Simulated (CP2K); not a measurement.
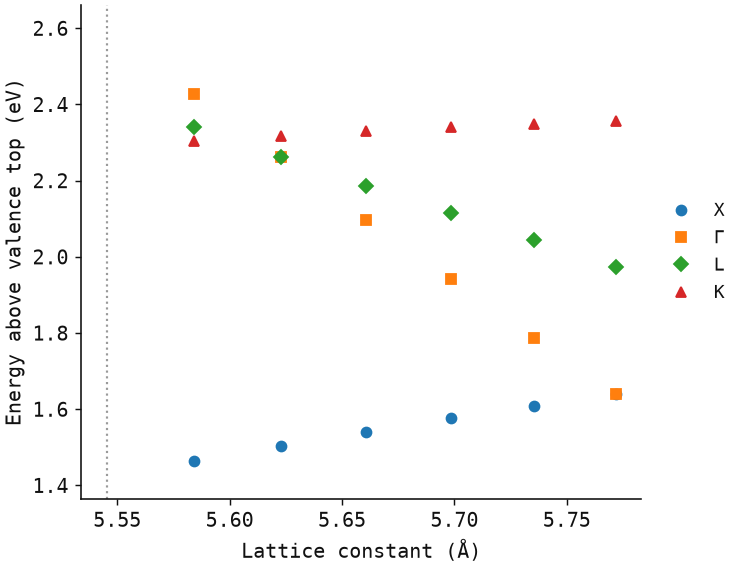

Lowest conduction level at each named k point, counted from the valence-band top at Γ. One run is left out (dotted line).

System: zincblende AlAs, space group F-43m (No. 216), 2 atoms in the primitive cell. The cell is scaled uniformly. CP2K; revPBE with D4 dispersion, POTENTIAL_UZH As GTH-PBE-q5, Al GTH-PBE-q3; TZVP-MOLOPT-PBE-GTH basis, no spin polarisation, no spin-orbit coupling, 8×8×8 k mesh.

```csv
cell,X (eV),Γ (eV),L (eV),K (eV)
a = 5.584 Å,1.46,2.43,2.34,2.30
a = 5.623 Å,1.50,2.26,2.26,2.32
a = 5.661 Å,1.54,2.10,2.19,2.33
a = 5.698 Å,1.58,1.94,2.11,2.34
a = 5.735 Å,1.61,1.79,2.04,2.35
a = 5.772 Å,1.64,1.64,1.97,2.36
```

Question: Fill in the row for a = 5.545 Å.

Answer: Fits through the other points against the logarithm of the volume give 1.43 eV at X, 2.59 eV at Γ, 2.42 eV at L and 2.30 eV at K (straight lines). The run itself gives 1.42, 2.60, 2.42 and 2.29 eV, within 0.01 eV of the estimates.

Question: What are the deformation potentials dE/d ln V?

Answer: Straight lines against ln V have slopes of +1.8 eV at X, −8.0 eV at Γ, −3.7 eV at L and +0.6 eV at K.

The potentials were made for another functional. The basis of atomic orbitals isn't converged, which shifts gaps and empty levels. Spin-orbit coupling is left out, which matters for As. LDA, GGA and most meta-GGA functionals understate gaps.

Run times: 7 timed runs behind this (revPBE+D4 single point; inputs of 2 atoms) took 15 to 22 s of wall time each (median 18 s), on one thread of Arm Neoverse V2. Launch command: `OMP_NUM_THREADS=1 cp2k.psmp -i alas_eos.inp -o alas_eos.out`. The hosts were shared with other jobs.
